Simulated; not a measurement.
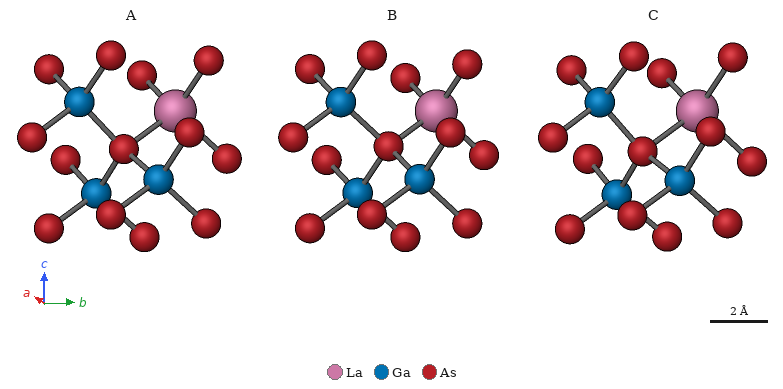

3 geometries from one relaxation of a defect cell of composition LaGa15As16, in shuffled order. The picture is a ball-and-stick view of the atoms within 4.2 Å of the atom that moves most (axes of the conventional cell (2 times the calculation's cell) (origin shifted)), seen from a free direction. Lengths and directions refer to the drawn axes.

All numbers below come from an electronic-structure code, DFT PBEsol, scalar-relativistic, plane waves, PAW. (plane-wave cutoff 420 eV; k-point mesh 2 × 2 × 2; occupations gaussian; smearing width 0.02 eV; mesh shifted by (0.5, 0.5, 0.5); no spin polarisation; atoms relaxed in a fixed cell; force threshold 0.03 eV/Å; at most 40 steps)

> Put them in the order of the run, from the start to the converged end.

B, A, C. They are steps 0, 1, 3, at +3.291 eV per cell of the calculation, +0.649 eV per cell of the calculation relative to the last. Over 3 geometry steps the energy falls by 3.291 eV per cell of the calculation. Largest force component: 3 eV/Å at the start, 0.027 eV/Å at the end. The largest moves, 0.36 Å, are those of As atoms. By element the largest moves are As 0.36 Å, Ga 0.09 Å. La stays in place. The lattice vectors keep their values. Near-neighbour distances that change, for instance: As–La 2.450 → 2.807 Å, As–Ga 2.450 → 2.410 Å. Among the angles between lasting bonds that change: As–Ga–As 109.5° → 102.4°, La–As–Ga 109.5° → 102.9°, Ga–As–Ga 109.5° → 115.1°. The run took 63 s on 8 threads of Arm Neoverse V1, with other jobs on the host, peak memory 2.3 GiB.
